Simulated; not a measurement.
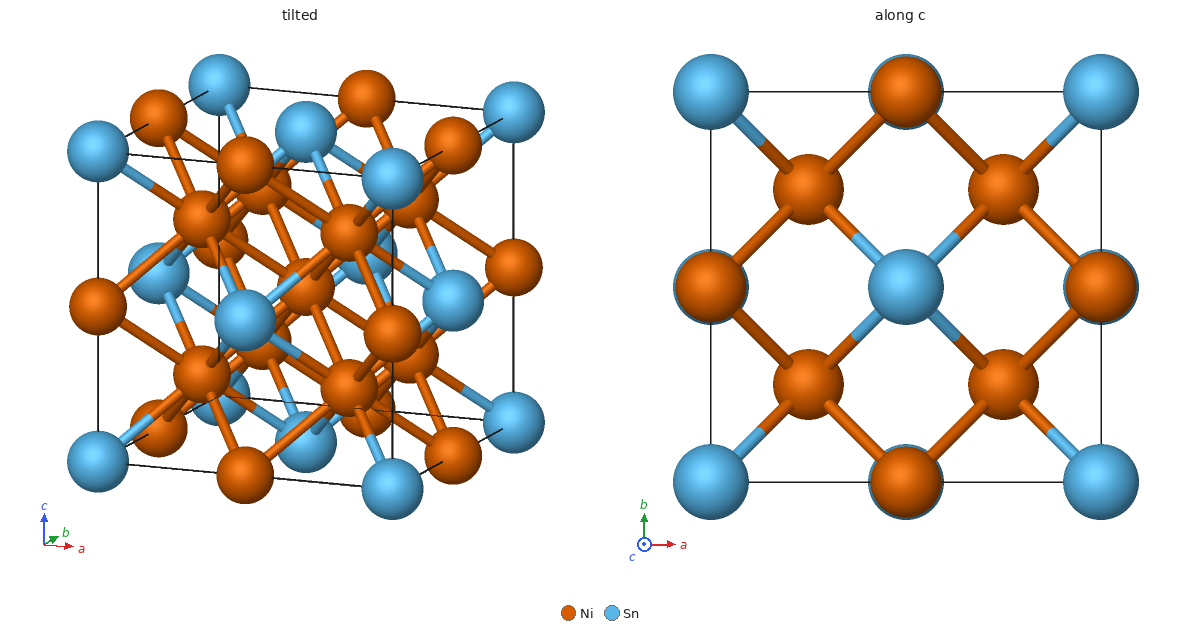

Shown here is a ball-and-stick view of the crystal, taken slightly off an axis and along the c axis. The parallelepiped is the conventional unit cell.

Lattice: a = 5.980 Å, b = 5.980 Å, c = 5.980 Å, α = 90.00°, β = 90.00°, γ = 90.00°.

Question: Find the formula by counting the atoms in the cell.

Answer: Ni$_{3}$Sn. The cell holds 12 Ni, 4 Sn, counting shared atoms by their share.

Question: Identify the space group.

Answer: Fm-3m (No. 225), with Ni on 4b, Sn on 4a and Ni on 8c.

Question: Give the prototype.

Answer: D0₃ (BiF₃ or Fe₃Al type).

Origin of the cell: a structure as deposited in the Crystallography Open Database. Earlier steps of the study may have refined or changed the cell and positions. It went into a calculation with the program.

At this level of theory the cell isn't at rest (stretched, at -16 GPa), so its distances can differ from those at equilibrium, the more so the softer the solid.

Run time: the run behind this (4 atoms in its input) needed 6.3 s on 2 threads (processor not recorded). The program was a development build.
